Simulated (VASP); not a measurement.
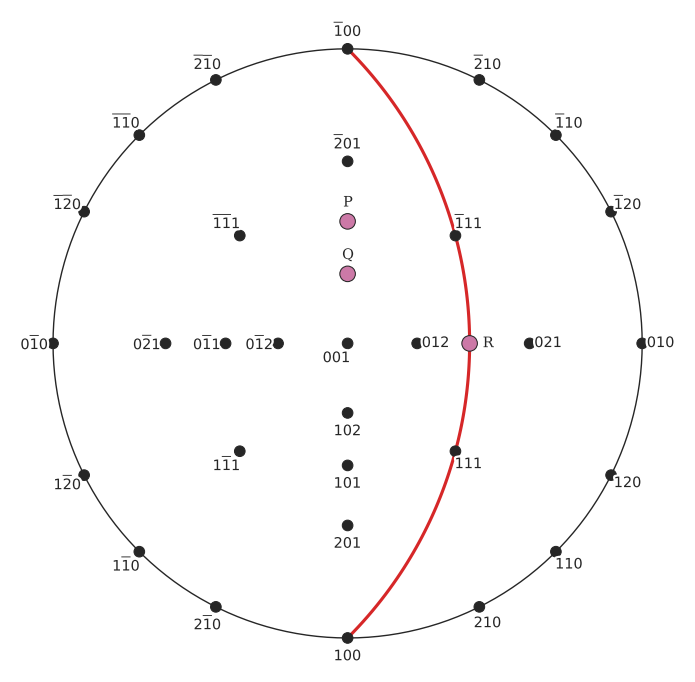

Stereographic projection of plane normals (upper hemisphere) centred on (0 0 1). Crystal: InAs, an entry of the Crystallography Open Database, as set up for an electronic-structure calculation. Symmetry computed with spglib at a tolerance of 0.002 Å; standard conventional cell.

a = 6.036 Å, b = 6.036 Å, c = 6.036 Å, α = 90.00°, β = 90.00°, γ = 90.00°.

Index the poles marked P, Q, R.

Answer. P is (−1 0 1), 45.0° from the centre; Q is (−1 0 2), 26.6° from the centre; R is (0 1 1), 45.0° from the centre.

Which zone does the coloured great circle trace?

Answer. The zone [0 1 −1]: its poles satisfy k − l = 0.

What is the angle between the normals of (2 1 0) and (0 −1 2), and what are their d_hkl = 1/|g|?

Answer. 101.5°; d = 2.699 Å and 2.699 Å.

Time and hardware: the PBE single point behind this (2 atoms in its input) took 12 s of wall time on one MPI rank of Intel Xeon 6975P-C (Granite Rapids). Command: `mpirun -np 1 vasp_std > vasp.out`. The host was shared, so the time is rough.
